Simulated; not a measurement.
# CaSi3Ir: a trial structure relaxed

Aim: relax CaSi3Ir from this start, structure listed in a database for this formula (I4mm, No. 107), and see where it ends.

Computed with an electronic-structure code (DFT PBE, scalar-relativistic, plane waves, PAW, unless a step's input says otherwise).

## Step 1: Starting point

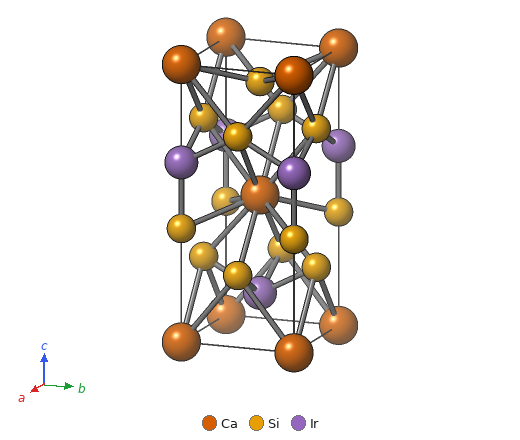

The starting structure, seen slightly off an axis (calcium orange, silicon amber, iridium purple). Atoms on the faces are drawn again on the opposite ones. The cell drawn here is the conventional one.

Coordinates:

```cif
data_structure
_symmetry_space_group_name_H-M 'I4mm'
_symmetry_Int_Tables_number 107
_cell_length_a 4.1890
_cell_length_b 4.1890
_cell_length_c 9.8866
_cell_angle_alpha 90.000
_cell_angle_beta 90.000
_cell_angle_gamma 90.000
_cell_volume 173.49
loop_
_atom_site_label
_atom_site_type_symbol
_atom_site_symmetry_multiplicity
_atom_site_Wyckoff_symbol
_atom_site_fract_x
_atom_site_fract_y
_atom_site_fract_z
_atom_site_occupancy
Ca1 Ca 2 a 0.50000 0.50000 0.49997 1
Si1 Si 2 a 0.00000 0.00000 0.40895 1
Si2 Si 4 b 0.50000 0.00000 0.25904 1
Ir1 Ir 2 a 0.50000 0.50000 0.14712 1
```

## Step 2: Quick check of gap, pressure and forces

Contents of input.yaml:

```yaml
crystal:
  lattice:
    - [-2.0945033, 2.0945033, 4.94328244]
    - [2.0945033, -2.0945033, 4.94328244]
    - [2.0945033, 2.0945033, -4.94328244]
  atoms:
    - { symbol: Ca, position: [0.99997465, 0.99997465, 0.0] }
    - { symbol: Si, position: [0.40895194, 0.40895194, 0.0] }
    - { symbol: Si, position: [0.25904259, 0.75904259, 0.5] }
    - { symbol: Si, position: [0.75904259, 0.25904259, 0.5] }
    - { symbol: Ir, position: [0.64711824, 0.64711824, 0.0] }
basis:
  ecutwfc: 420
kpoints:
  mp_grid: { grid: [6, 6, 6] }
hamiltonian:
  xc: pbe
scf:
  occupations: { method: gaussian, width: 0.1 }
  lower_state_search: "off"
output:
  forces: true
  stress: true
  eigenvalues: true
```

Launch:

```console
$ dft run input.yaml --threads 1 --pin off --max-ram 2560MiB --backend cpu --events-out ev --progress --plain --runs-dir out
```

Standard output, shortened:

```text
[...]
SCF converged after 7 iterations
Free energy (F): -15662.746942 eV
[...]
E sigma→0 (E₀):  -15662.742267 eV
Entropy (-TS):   -0.009350 eV (-1.870 meV/atom)
Fermi energy:    11.579356 eV
[...]
--- Forces (eV/Å), atoms counted from 1 ---
  atom   1  Ca    -0.00000000     0.00000000    -0.06179778
  atom   2  Si    -0.00000000    -0.00000000     0.04590045
  atom   3  Si    -0.00000000    -0.00000000     0.07467541
  atom   4  Si     0.00000000     0.00000000     0.07467541
  atom   5  Ir     0.00000000    -0.00000000    -0.13351403
[...]
--- Stress (GPa, compression-positive) ---
        1.657796       0.000000      -0.000000
        0.000000       1.657796       0.000000
       -0.000000      -0.000000       1.883130
  P = ⅓ Tr σ = 1.7329 GPa (17.329 kbar)
--- Band table (eV; the first three rows and the last of 30) ---
  k-point 0: bands = ["-80.4156", "-37.3799", "-37.3516", "-37.3516", "-28.8675", "-9.9751", "-9.8948", "-9.8948", "-0.3948", "4.9053", "5.2053", "6.5060", "6.5060", "7.4042", "8.8072", "9.0226", "9.2102", "10.4169", "10.4169", "12.1849", "12.1849", "12.4618", "14.6238", "15.5864", "16.0375"]
[...]
```

Run time: 5.9 s. Hardware: 1 thread of Arm Neoverse V2, shared host; peak memory 0.34 GiB.

The probe gives pressure 1.7 GPa, largest force 0.13 eV/Å, gap on this mesh none (metal). By this gap the next run takes a mesh of 12×12×12.

## Step 3: Relaxing cell and atoms

Edit input.yaml of step 2 so:

```diff
@@ -14,3 +14,3 @@
 kpoints:
-  mp_grid: { grid: [6, 6, 6] }
+  mp_grid: { grid: [12, 12, 12] }
 hamiltonian:
@@ -19,3 +19,2 @@
   occupations: { method: gaussian, width: 0.1 }
-  lower_state_search: "off"
 output:
@@ -24 +23,6 @@
   eigenvalues: true
+relax:
+  adjacent_minimum: "off"
+  f_tol: 0.01
+  max_steps: 80
+  cell: { stress_tol: 0.05 }
```

Launch:

```console
$ dft run input.yaml --threads 1 --pin off --max-ram 2560MiB --backend cpu --events-out ev --progress --plain --runs-dir out
```

Standard output:

```text
Warning: RAYON_NUM_THREADS=1 ignored (pool sized by the plan → 1); use --threads N
Engine: dft, aarch64-unknown-linux-gnu
Pseudopotentials: kind: paw
Pseudopotential: Ca, paw, valence charge 10, recommended cutoff 420 eV (normal), Ca.paw
Pseudopotential: Si, paw, valence charge 4, recommended cutoff 420 eV (normal), Si.paw
Pseudopotential: Ir, paw, valence charge 17, recommended cutoff 420 eV (normal), Ir.paw
Functional definition: PBE
  parameter kappa = 0.804
  parameter beta = 0.06672455060314922
  exchange = pbe_x(kappa = kappa, mu = beta*pi^2/3)
  correlation = pbe_c(beta = beta)
Crystal: 5 atoms, lattice volume = 86.744 Å³
Basis set: ecut = 420 eV, 1661 PW (Γ), exchange–correlation on 80×80×80 points (8 copies of the dense FFT grid, shifted against one another)
Bands: 25, of which v1, the nominal top of the filled ones, is band 20 counted from 1 (19 counted from 0)
Symmetry: 8 space group operations
Space group: I4mm (ITA 107), of the structure as read, at distance tolerance 4.4e-5 Å
k-points: 163 of 1728 (time reversal used)
Non-local potential: Ca, projectors of the file, l = 0: 3, l = 1: 2, l = 2: 2
Non-local potential: Si, projectors of the file, l = 0: 2, l = 1: 2, l = 2: 2
Non-local potential: Ir, projectors of the file, l = 0: 3, l = 1: 2, l = 2: 2, l = 3: 1
PAW form: soft (Blöchl's): semilocal exchange-correlation on the pseudo side does not see the compensation charge
PAW one-centre angular grid: Ca, 110 points (default); XC on 64 Gauss nodes
PAW one-centre angular grid: Si, 110 points (default); XC on 64 Gauss nodes
PAW one-centre angular grid: Ir, 590 points (default); XC on 64 Gauss nodes
Initial density: superposition of atomic densities (neutral atoms: chi_scale 0, normalization atom), corrected by the library's trained network
Initial wavefunctions: pseudopotential atomic-orbital guess
Functional: x = pbe(κ = 0.804, μ = 0.2195149727645171), c = pbe(β = 0.06672455060314922)
SCF iter   1: F=—  HF=-15662.739102 eV  |F-HF|=—  |Δ(HF+E_count)|=         —  Δρ=3.79e-3  dr2=2.09e-2  ethr=1.77e-3  ⟨swp⟩=7.4  Hψ=21571  notcnv=0
preconditioner: auto → Kerker (q_TF=auto, 2.388 Å⁻¹)  [metal: Δε(μ)=0.007 eV  Ē_g=7.208 eV  σ=0.100 eV  W_gap=0.04  n_scr=14 (ndim 8)  ℏωp=19.1 eV  f_vac=0.000  D(μ)=1.81/eV (n_scr^D=10)]
SCF iter   2: F=—  HF=-15662.737106 eV  |F-HF|=—  |Δ(HF+E_count)|=   2.00e-3  Δρ=2.15e-3  dr2=6.22e-3  ethr=5.36e-5  ⟨swp⟩=1.2  Hψ=5484  notcnv=0  defer=2
SCF iter   3: F=—  HF=-15662.736160 eV  |F-HF|=—  |Δ(HF+E_count)|=   9.46e-4  Δρ=7.65e-4  dr2=1.33e-3  ethr=1.60e-5  ⟨swp⟩=3.0  Hψ=5779  notcnv=0  defer=2
SCF iter   4: F=—  HF=-15662.735916 eV  |F-HF|=—  |Δ(HF+E_count)|=   2.44e-4  Δρ=2.30e-4  dr2=4.47e-5  ethr=3.41e-6  ⟨swp⟩=2.0  Hψ=5099  notcnv=0  defer=4
SCF iter   5: F=—  HF=-15662.735921 eV  |F-HF|=—  |Δ(HF+E_count)|=   4.92e-6  Δρ=6.59e-5  dr2=9.72e-6  ethr=1.15e-7  ⟨swp⟩=2.2  Hψ=5922  notcnv=0  defer=5
SCF iter   6: F=—  HF=-15662.735919 eV  |F-HF|=—  |Δ(HF+E_count)|=   1.57e-6  Δρ=1.51e-5  dr2=2.04e-7  ethr=2.49e-8  ⟨swp⟩=2.3  Hψ=5501  notcnv=0  defer=5
SCF iter   7: F=-15662.735919 eV  HF=-15662.735919 eV  |F-HF|=5.45e-9  |Δ(HF+E_count)|=   1.80e-8  Δρ=3.22e-6  dr2=1.47e-8  ethr=2.56e-10  ⟨swp⟩=8.5  Hψ=18337  notcnv=0
SCF 1 converged in 7 iterations: F = -15662.735919 eV  dr2 = 1.47e-8
relax step   1: F+E_penalty+E_count = -15662.73591913 eV  Δ(F+E_penalty+E_count) = +0.000e0 eV  max|allowed force component| = 1.254e-1 eV/Å  Δτ_max = 0.0000 Å  P = +1.719 GPa  Ω = 86.744 Å³  (7 SCF iters, dr2 threshold 1.00e-7 eV, accepted)
Crystal: 5 atoms, lattice volume = 88.058 Å³
Basis set: ecut = 420 eV, 1685 PW (Γ), exchange–correlation on 80×80×80 points (8 copies of the dense FFT grid, shifted against one another)
Initial density: handed on by an earlier stage of this run
Initial wavefunctions: those handed on with the density
iter 1 solved again at ethr=6.04e-6 eV; its pass at ethr=3.10e-3 eV (dr2=2.36e-3 eV) is discarded
SCF iter   1: F=—  HF=-15662.743295 eV  |F-HF|=—  |Δ(HF+E_count)|=         —  Δρ=1.20e-3  dr2=2.41e-3  ethr=6.04e-6  ⟨swp⟩=1.1  Hψ=22975  notcnv=0
preconditioner: auto → Kerker (q_TF=auto, 2.382 Å⁻¹)  [metal: Δε(μ)=0.001 eV  Ē_g=7.175 eV  σ=0.100 eV  W_gap=0.01  n_scr=14 (ndim 8)  ℏωp=19.0 eV  f_vac=0.000  D(μ)=1.81/eV (n_scr^D=10)]
SCF iter   2: F=—  HF=-15662.742849 eV  |F-HF|=—  |Δ(HF+E_count)|=   4.45e-4  Δρ=5.73e-4  dr2=7.29e-4  ethr=6.04e-6  ⟨swp⟩=2.3  Hψ=5118  notcnv=0
SCF iter   3: F=—  HF=-15662.742709 eV  |F-HF|=—  |Δ(HF+E_count)|=   1.40e-4  Δρ=3.03e-4  dr2=1.92e-4  ethr=1.87e-6  ⟨swp⟩=1.4  Hψ=4457  notcnv=0
SCF iter   4: F=—  HF=-15662.742659 eV  |F-HF|=—  |Δ(HF+E_count)|=   5.01e-5  Δρ=6.62e-5  dr2=4.98e-6  ethr=4.93e-7  ⟨swp⟩=2.1  Hψ=5475  notcnv=0
SCF iter   5: F=-15662.742659 eV  HF=-15662.742659 eV  |F-HF|=2.29e-8  |Δ(HF+E_count)|=   8.98e-9  Δρ=1.85e-5  dr2=3.52e-7  ethr=1.28e-9  ⟨swp⟩=4.0  Hψ=18203  notcnv=0
SCF 2 converged in 5 iterations: F = -15662.742659 eV  dr2 = 3.52e-7
relax step   2: F+E_penalty+E_count = -15662.74265910 eV  Δ(F+E_penalty+E_count) = -6.740e-3 eV  max|allowed force component| = 4.255e-2 eV/Å  Δτ_max = 0.0080 Å  P = -0.144 GPa  Ω = 88.058 Å³  energy of the carried Pulay correction = -2.538e-4 eV  (5 SCF iters, dr2 threshold 5.00e-7 eV, accepted)
Crystal: 5 atoms, lattice volume = 87.964 Å³
iter 1 solved again at ethr=1.40e-6 eV; its pass at ethr=3.10e-3 eV (dr2=5.46e-4 eV) is discarded
SCF iter   1: F=—  HF=-15662.743124 eV  |F-HF|=—  |Δ(HF+E_count)|=         —  Δρ=4.86e-4  dr2=6.08e-4  ethr=1.40e-6  ⟨swp⟩=2.0  Hψ=20403  notcnv=0
preconditioner: auto → Kerker (q_TF=auto, 2.382 Å⁻¹)  [metal: Δε(μ)=0.006 eV  Ē_g=7.170 eV  σ=0.100 eV  W_gap=0.04  n_scr=14 (ndim 8)  ℏωp=19.0 eV  f_vac=0.000  D(μ)=1.83/eV (n_scr^D=10)]
SCF iter   2: F=—  HF=-15662.743023 eV  |F-HF|=—  |Δ(HF+E_count)|=   1.01e-4  Δρ=2.88e-4  dr2=2.31e-4  ethr=1.40e-6  ⟨swp⟩=1.0  Hψ=4078  notcnv=0
SCF iter   3: F=—  HF=-15662.742959 eV  |F-HF|=—  |Δ(HF+E_count)|=   6.46e-5  Δρ=1.32e-4  dr2=3.83e-5  ethr=5.91e-7  ⟨swp⟩=2.0  Hψ=6427  notcnv=0
SCF iter   4: F=—  HF=-15662.742949 eV  |F-HF|=—  |Δ(HF+E_count)|=   9.38e-6  Δρ=4.55e-5  dr2=2.34e-6  ethr=9.82e-8  ⟨swp⟩=2.0  Hψ=5180  notcnv=0
SCF iter   5: F=—  HF=-15662.742949 eV  |F-HF|=—  |Δ(HF+E_count)|=   5.70e-9  Δρ=1.52e-5  dr2=2.20e-7  ethr=6.00e-9  ⟨swp⟩=2.5  Hψ=6400  notcnv=0
SCF iter   6: F=-15662.742949 eV  HF=-15662.742949 eV  |F-HF|=2.02e-9  |Δ(HF+E_count)|=   6.23e-8  Δρ=1.95e-6  dr2=2.82e-9  ethr=2.90e-10  ⟨swp⟩=5.0  Hψ=16446  notcnv=0
SCF 3 converged in 6 iterations: F = -15662.742949 eV  dr2 = 2.82e-9
relax step   3: F+E_penalty+E_count = -15662.74294927 eV  Δ(F+E_penalty+E_count) = -2.902e-4 eV  max|allowed force component| = 1.110e-2 eV/Å  Δτ_max = 0.0079 Å  P = -0.021 GPa  Ω = 87.964 Å³  energy of the carried Pulay correction = -2.358e-4 eV  (6 SCF iters, dr2 threshold 1.13e-7 eV, accepted)
Crystal: 5 atoms, lattice volume = 87.946 Å³
iter 1 solved again at ethr=4.44e-9 eV; its pass at ethr=3.10e-3 eV (dr2=1.73e-6 eV) is discarded
SCF iter   1: F=—  HF=-15662.742964 eV  |F-HF|=—  |Δ(HF+E_count)|=         —  Δρ=3.67e-5  dr2=1.56e-6  ethr=4.44e-9  ⟨swp⟩=2.5  Hψ=22517  notcnv=0
preconditioner: auto → Kerker (q_TF=auto, 2.382 Å⁻¹)  [metal: Δε(μ)=0.018 eV  Ē_g=7.170 eV  σ=0.100 eV  W_gap=0.10  n_scr=14 (ndim 8)  ℏωp=19.0 eV  f_vac=0.000  D(μ)=1.83/eV (n_scr^D=10)]
SCF iter   2: F=—  HF=-15662.742963 eV  |F-HF|=—  |Δ(HF+E_count)|=   1.25e-6  Δρ=2.04e-5  dr2=5.24e-7  ethr=3.99e-9  ⟨swp⟩=2.5  Hψ=6478  notcnv=0
SCF iter   3: F=—  HF=-15662.742963 eV  |F-HF|=—  |Δ(HF+E_count)|=   1.16e-7  Δρ=9.15e-6  dr2=1.37e-7  ethr=1.34e-9  ⟨swp⟩=2.5  Hψ=6450  notcnv=0
SCF iter   4: F=-15662.742963 eV  HF=-15662.742963 eV  |F-HF|=3.09e-9  |Δ(HF+E_count)|=   2.96e-8  Δρ=2.21e-6  dr2=8.26e-9  ethr=3.16e-11  ⟨swp⟩=3.0  Hψ=16545  notcnv=0
SCF 4 converged in 4 iterations: F = -15662.742963 eV  dr2 = 8.26e-9
relax step   4: F+E_penalty+E_count = -15662.74296265 eV  Δ(F+E_penalty+E_count) = -1.338e-5 eV  max|allowed force component| = 3.203e-3 eV/Å  Δτ_max = 0.0003 Å  P = +0.002 GPa  Ω = 87.946 Å³  energy of the carried Pulay correction = -2.324e-4 eV  (4 SCF iters, dr2 threshold 1.23e-8 eV, accepted)
Initial wavefunctions: pseudopotential atomic-orbital guess (no wavefunctions were taken with the density)
iter 1 solved again at ethr=4.53e-7 eV; its pass at ethr=3.10e-3 eV (dr2=1.77e-4 eV) is discarded
SCF iter   1: F=—  HF=-15662.743178 eV  |F-HF|=—  |Δ(HF+E_count)|=         —  Δρ=6.37e-5  dr2=1.34e-7  ethr=4.53e-7  ⟨swp⟩=3.0  Hψ=31588  notcnv=0
eigensolver tolerance schedule: the retry pair's looser diagonalisation over-reported the residual by 1316.03 of it (diagonalisation noise at 0.24 of the residual, at the tolerance the schedule requests for it); recorded, not acted on — ethr = c·dr2/N_el stays at c = 1.0e-1
SCF iter   2: F=—  HF=-15662.743191 eV  |F-HF|=—  |Δ(HF+E_count)|=   1.38e-5  Δρ=3.24e-5  dr2=3.72e-8  ethr=3.44e-10  ⟨swp⟩=2.1  Hψ=6700  notcnv=0
SCF iter   3: F=—  HF=-15662.743196 eV  |F-HF|=—  |Δ(HF+E_count)|=   4.47e-6  Δρ=1.54e-6  dr2=3.47e-9  ethr=9.54e-11  ⟨swp⟩=2.9  Hψ=7228  notcnv=0
SCF iter   4: F=—  HF=-15662.743196 eV  |F-HF|=—  |Δ(HF+E_count)|=  9.33e-10  Δρ=5.83e-7  dr2=5.47e-10  ethr=8.90e-12  ⟨swp⟩=2.0  Hψ=5052  notcnv=0
SCF iter   5: F=-15662.743196 eV  HF=-15662.743196 eV  |F-HF|=1.09e-11  |Δ(HF+E_count)|=  1.35e-10  Δρ=1.73e-7  dr2=4.92e-11  ethr=1.00e-12  ⟨swp⟩=3.2  Hψ=16314  notcnv=0
SCF 5 converged in 5 iterations: F = -15662.743196 eV  dr2 = 4.92e-11
relax step   5: F+E_penalty+E_count = -15662.74319585 eV  Δ(F+E_penalty+E_count) = -2.332e-4 eV  max|allowed force component| = 3.148e-3 eV/Å  Δτ_max = 0.0000 Å  P = +0.003 GPa  Ω = 87.946 Å³  stress off target by 1.08e-2 GPa  SCF on the basis re-selected at this cell (its energy is not comparable with the rows above)  (5 SCF iters)
basis re-selected at this cell: Δ(F+E_penalty+E_count) = -2.332e-4 eV, ΔP = +0.001 GPa vs the last step (what re-selecting the basis moved, of the pressure what is left beyond the Pulay correction that the steps carried, after the strain that the cell walked since its last selection, with what the two solves' SCF thresholds leave and, on support functions, any second-order correction that the steps lacked; it is no measure of the basis error at this ecutwfc). This SCF's stress stands 1.08e-2 GPa from its target on what of the cell is left free (relax.cell.stress_tol is 5.00e-2 GPa) and its largest allowed force component is 3.15e-3 eV/Å (relax.f_tol is 1.00e-2 eV/Å): within both
SCF converged after 5 iterations
Free energy (F): -15662.743196 eV
Harris-Foulkes:  -15662.743196 eV  (|F-HF|=1.09e-11)
Internal energy: -15662.734055 eV  (E = F + TS)
E sigma→0 (E₀):  -15662.738625 eV
Entropy (-TS):   -0.009141 eV (-1.828 meV/atom)
Fermi energy:    11.362113 eV
--- Per-component energies (eV) ---
  E_band       = -345.557757
  E_kinetic    = 1027.263684
  E_local      = -2952.641698  (includes V_loc(G=0)·N_el)
  E_nonlocal   = 212.190798
  E_hartree    = 1143.783733
  E_xc         = -574.316923
  E_vxc        = -616.296361  (∫ρ·V_xc dr)
  E_paw        = -11619.540057  (= ΣΔE_a)
  E_vpaw       = -303.641711  (= ΣTr[D̂ρ^β])
  E_aug_tail   = 0.000088  (compensation charges beyond the density's cutoff)
  E_ewald      = -2899.473679
  E_smearing   = -0.009141  (= −TS)
  E_closure    = 0.000000  (closes the sum)
  Σ components = -15662.743196   (vs F -15662.743196, Δ=0.00e0)
--- Forces (eV/Å), atoms counted from 1 ---
  atom   1  Ca    -0.00000000    -0.00000000    -0.00018937
  atom   2  Si    -0.00000000    -0.00000000     0.00160146
  atom   3  Si    -0.00000000    -0.00000000     0.00086960
  atom   4  Si     0.00000000     0.00000000     0.00086960
  atom   5  Ir     0.00000000    -0.00000000    -0.00314683
  max |Σ_I F_I| component: 4.48e-6 eV/Å
--- Stress (GPa, compression-positive) ---
        0.009458       0.000000      -0.000000
        0.000000       0.009458      -0.000000
       -0.000000       0.000000      -0.010848
  P = ⅓ Tr σ = 0.0027 GPa (0.027 kbar)
--- Band table (eV; the first three rows and the last of 163) ---
  k-point 0: bands = ["-80.5958", "-37.5548", "-37.5257", "-37.5257", "-29.1235", "-10.2224", "-10.1472", "-10.1472", "-0.4974", "4.7694", "5.0526", "6.3702", "6.3702", "7.2666", "8.6580", "8.8630", "9.0102", "10.2282", "10.2282", "11.9683", "11.9683", "12.2403", "14.3603", "15.3506", "15.7826"]
  k-point 1: bands = ["-80.5958", "-37.5548", "-37.5259", "-37.5259", "-29.1232", "-10.2216", "-10.1510", "-10.1500", "-0.3840", "4.7961", "4.8086", "6.1993", "6.4748", "7.4344", "8.4921", "8.7566", "9.1477", "10.3448", "10.3994", "11.4172", "11.7465", "12.6066", "14.6063", "15.1119", "15.7031"]
  k-point 2: bands = ["-80.5958", "-37.5547", "-37.5263", "-37.5263", "-29.1224", "-10.2194", "-10.1606", "-10.1576", "-0.0510", "4.3113", "4.8243", "5.9377", "6.6805", "7.6566", "8.0813", "8.6413", "9.3269", "10.1247", "10.6445", "10.8503", "11.6584", "13.4442", "14.4125", "15.1347", "15.7683"]
  k-point 162: bands = ["-80.5958", "-37.5549", "-37.5257", "-37.5257", "-29.1233", "-10.2335", "-10.1476", "-10.1476", "0.0733", "3.1261", "4.8508", "6.7501", "6.7501", "6.8586", "8.7137", "8.9448", "8.9448", "9.8462", "11.0571", "13.3820", "13.3820", "13.9828", "14.1014", "14.9657", "15.3067"]
--- Relaxed structure (4 steps of the walk, 4 accepted, 1 SCFs on fresh bases) ---
  F+E_penalty+E_count = -15662.74319585 eV   max|allowed force component| = 3.148e-3 eV/Å   (the final SCF, on the basis selected at the relaxed cell)
  cell:  # Å, volume = 87.9463 Å³
    - [-2.107602677944994, 2.107602677944994, 4.9497130932152364]
    - [2.107602677944994, -2.107602677944994, 4.9497130932152364]
    - [2.107602677944994, 2.107602677944994, -4.9497130932152364]
  atoms:
    - { symbol: Ca, position: [0.9999959956691699, 0.9999959956691699, -2.374262068472771e-33] }
    - { symbol: Si, position: [0.4083544311640026, 0.4083544311640026, -1.8485338873471828e-33] }
    - { symbol: Si, position: [0.25934787724133457, 0.7593478772413346, 0.5] }
    - { symbol: Si, position: [0.7593478772413346, 0.25934787724133457, 0.5] }
    - { symbol: Ir, position: [0.6470838286841586, 0.6470838286841586, -4.2166595246505025e-34] }
```

Wall time 2.8 min (1 thread of Arm Neoverse V2, shared host); peak memory 0.57 GiB.

Relaxation path:

| step | E - E(step 1) (eV/cell) | largest force component (eV/Å) | pressure (GPa) | volume (Å³) |
| --- | --- | --- | --- | --- |
| 1 | 0.0000 | 0.1254 | 1.72 | 86.74 |
| 2 | -0.0067 | 0.0426 | -0.14 | 88.06 |
| 3 | -0.0070 | 0.0111 | -0.02 | 87.96 |
| 4 | -0.0070 | 0.0032 | 0.00 | 87.95 |
| 5 | -0.0073 | 0.0031 | 0.00 | 87.95 |

Step 1 is the start. Step 5 repeats the geometry before it on a plane-wave basis chosen anew for that cell, so its energy need not be comparable with the rows above.

Lengths and angles in the start's conventional setting:

|  | before | after | change |
| --- | --- | --- | --- |
| a (Å) | 4.189 | 4.215 | +0.6 % |
| b (Å) | 4.189 | 4.215 | +0.6 % |
| c (Å) | 9.887 | 9.899 | +0.1 % |
| volume (Å³/atom) | 17.35 | 17.59 | +1.4 % |
| shortest distance (Å) | 2.355 | 2.363 | +0.4 % |
| space group (0.01 Å) | I4mm | I4mm | same |

The run keeps the 8 symmetry operations of the start, so it could not have lowered the symmetry.

## Step 4: Results

Formation energies count from the elements, computed with the same settings in runs not shown here.

```
                          quantity                                                                      value
               cell (conventional)  a = 4.215 Å, b = 4.215 Å, c = 9.899 Å, α = 90.00°, β = 90.00°, γ = 90.00°
                       space group                                                             I4mm (No. 107)
                            volume                                                              17.59 Å³/atom
                   gap on the mesh                                                               none (metal)
formation energy from the elements                                                             -0.627 eV/atom
```

**Reading.** The space group stayed I4mm, and from the first guess the volume went from 17.35 to 17.59 Å³/atom. With -0.63 eV/atom it lies under the elements, which doesn't yet make it stable against other compounds of them. The runs treat Ir without spin-orbit coupling.
